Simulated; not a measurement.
## Sr: 9 runs along one coordinate

System: Sr (I4/mmm, 1 atom in the cell).
Method: DFT LDA, scalar-relativistic, plane waves, PAW, no spin polarisation.

The 9 runs differ only in the geometry, by a strain of the cell at fixed fractional positions. Against run 5, the strain is εyy = η. The structure derives from an entry of the Crystallography Open Database.

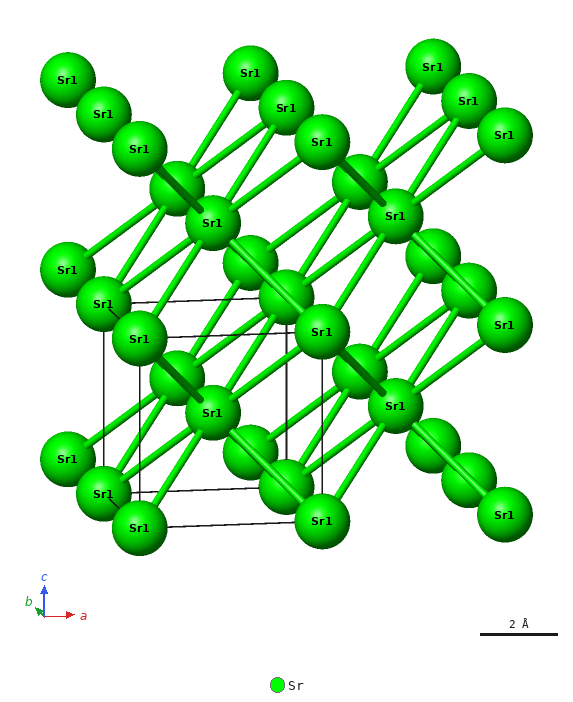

Figure 1. The structure of run 5 (ball-and-stick view of the cell 2 times as large as that of the calculation, set on its symmetry axes, repeated 2 × 2 × 2, seen slightly off an axis; atoms are numbered from 1 in the order of the input).

## Input of run 5
```yaml
crystal:
  lattice:
    - [-2.425, 2.5159375, 2.425]
    - [2.425, -2.5159375, 2.425]
    - [2.425, 2.5159375, -2.425]
  atoms:
    - { symbol: Sr, position: [0.0, 0.0, 0.0] }
basis:
  ecutwfc: 420
kpoints:
  mp_grid: { grid: [14, 14, 14] }
hamiltonian:
  xc: lda
scf:
  occupations: { method: gaussian, width: 0.15 }
output:
  forces: true
  stress: true
  eigenvalues: true
```

Lattice vectors (Å) and fractional positions of run 5:
```
  -2.425000    2.515938    2.425000
   2.425000   -2.515938    2.425000
   2.425000    2.515938   -2.425000
Sr  0.000000  0.000000  0.000000
```

Run 3 differs from it as follows:
```diff
-    - [-2.425, 2.5159375, 2.425]
-    - [2.425, -2.5159375, 2.425]
-    - [2.425, 2.5159375, -2.425]
+    - [-2.425, 2.243125, 2.425]
+    - [2.425, -2.243125, 2.425]
+    - [2.425, 2.243125, -2.425]
```

## Results, with one run withheld

| run | strain parameter η (%) | free energy per atom, from the lowest run given (meV) | pressure (GPa) |
| --- | --- | --- | --- |
| 1 | −18.0723 | 5.46 | −0.06 |
| 2 | −14.4578 | 0.00 | −0.65 |
| 3 | −10.8434 | ? | ? |
| 4 | −7.2289 | 22.59 | −1.52 |
| 5 | 0.0000 | 70.34 | −2.03 |
| 6 | 3.6145 | 98.40 | −2.20 |
| 7 | 7.2289 | 127.91 | −2.34 |
| 8 | 9.0313 | 143.07 | −2.41 |
| 9 | 10.8434 | 158.59 | −2.46 |

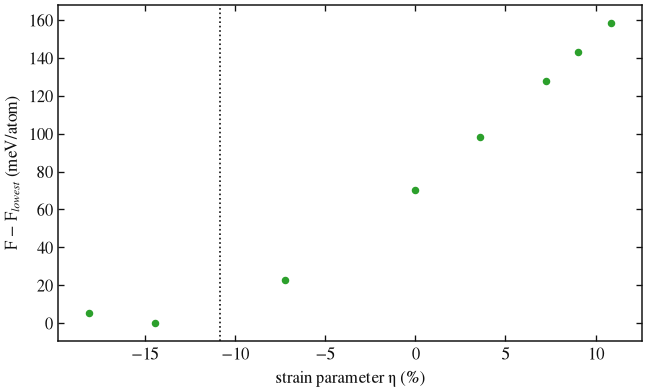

Figure 2. Free energy per atom of the runs given; the dotted line marks run 3.

Estimate the energy of run 3 from the others.

A cubic polynomial in the coordinate, fitted to the 8 runs given, misses them by at most 1.02 meV per atom. With x = η + 1.1301, it reads F = 61.089 + 7.4288 x + 0.13257 x² − 0.006503 x³ (meV per atom). At run 3 it gives 7.40 meV per atom, and the run itself gives 6.82. The fit has its minimum at η = −14.9979 %.

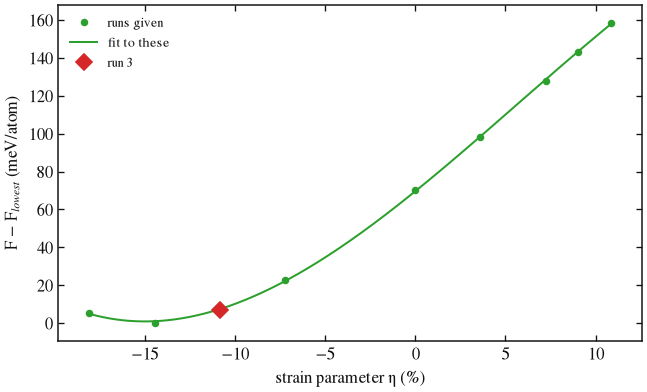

Figure 3. The fit and the withheld run.

## Output, shortened to warnings, some set-up lines, iterations and results (run 3)
```
Basis set: ecut = 420 eV, 1003 PW (Γ)
Symmetry: 16 space group operations
k-points: 244 of 2744
Initial density: superposition of atomic densities (neutral atoms: chi_scale 0, normalization atom), corrected by the library's trained network
[...]
SCF iter   1: F=—  HF=-3444.300863 eV  |F-HF|=—  |Δ(HF+E_count)|=         —  Δρ=3.38e-3  dr2=1.95e-3  ethr=1.77e-3  ⟨swp⟩=6.3  Hψ=18849  notcnv=0
SCF iter   2: F=—  HF=-3444.301108 eV  |F-HF|=—  |Δ(HF+E_count)|=   2.45e-4  Δρ=1.74e-3  dr2=6.38e-4  ethr=1.95e-5  ⟨swp⟩=2.2  Hψ=5041  notcnv=0
SCF iter   3: F=—  HF=-3444.301257 eV  |F-HF|=—  |Δ(HF+E_count)|=   1.49e-4  Δρ=2.45e-4  dr2=3.11e-5  ethr=6.38e-6  ⟨swp⟩=2.0  Hψ=3429  notcnv=0
SCF iter   4: F=—  HF=-3444.301267 eV  |F-HF|=—  |Δ(HF+E_count)|=   9.79e-6  Δρ=6.10e-5  dr2=2.74e-6  ethr=3.11e-7  ⟨swp⟩=2.0  Hψ=3454  notcnv=0
SCF iter   5: F=—  HF=-3444.301267 eV  |F-HF|=—  |Δ(HF+E_count)|=   2.35e-7  Δρ=3.81e-5  dr2=8.13e-7  ethr=2.74e-8  ⟨swp⟩=1.0  Hψ=2208  notcnv=0
SCF iter   6: F=-3444.301266 eV  HF=-3444.301266 eV  |F-HF|=1.47e-8  |Δ(HF+E_count)|=   3.09e-7  Δρ=6.48e-6  dr2=2.66e-8  ethr=1.00e-9  ⟨swp⟩=4.5  Hψ=13086  notcnv=0
SCF 1 converged in 6 iterations: F = -3444.301266 eV  dr2 = 2.66e-8
SCF converged after 6 iterations
Free energy (F): -3444.301266 eV
Harris-Foulkes:  -3444.301266 eV  (|F-HF|=1.47e-8)
Internal energy: -3444.288655 eV  (E = F + TS)
E sigma→0 (E₀):  -3444.294961 eV
Entropy (-TS):   -0.012611 eV (-12.611 meV/atom)
Fermi energy:    5.138955 eV
--- Per-component energies (eV) ---
  E_band       = -134.564273
  E_kinetic    = 241.763897
  E_local      = -763.997063  (includes V_loc(G=0)·N_el)
  E_nonlocal   = 207.022467
  E_hartree    = 191.428023
  E_xc         = -169.244859
  E_vxc        = -158.755615  (∫ρ·V_xc dr)
  E_paw        = -2597.176773  (= ΣΔE_a)
  E_vpaw       = -43.450245  (= ΣTr[D̂ρ^β])
  E_aug_tail   = -0.000002  (compensation charges beyond the density's cutoff)
  E_ewald      = -554.378482
  E_core_change = 0.294135  (= ΣΔE_core)
  E_smearing   = -0.012611  (= −TS)
  E_closure    = -0.000000  (closes the sum)
  Σ components = -3444.301266   (vs F -3444.301266, Δ=0.00e0)
--- Forces (eV/Å), atoms counted from 1 ---
  atom   1  Sr     0.00000000     0.00000000     0.00000000
  max |Σ_I F_I| component: 1.58e-30 eV/Å
--- Stress (GPa, compression-positive) ---
       -1.260925       0.000000      -0.000000
        0.000000      -0.882624      -0.000000
       -0.000000       0.000000      -1.260925
  P = ⅓ Tr σ = -1.1348 GPa (-11.348 kbar)
```

Time and hardware: 9 timed runs behind this (LDA single point) needed 3.2 to 4.8 s of wall time each (median 3.7 s), on one thread (processor not recorded). The program was a development build.
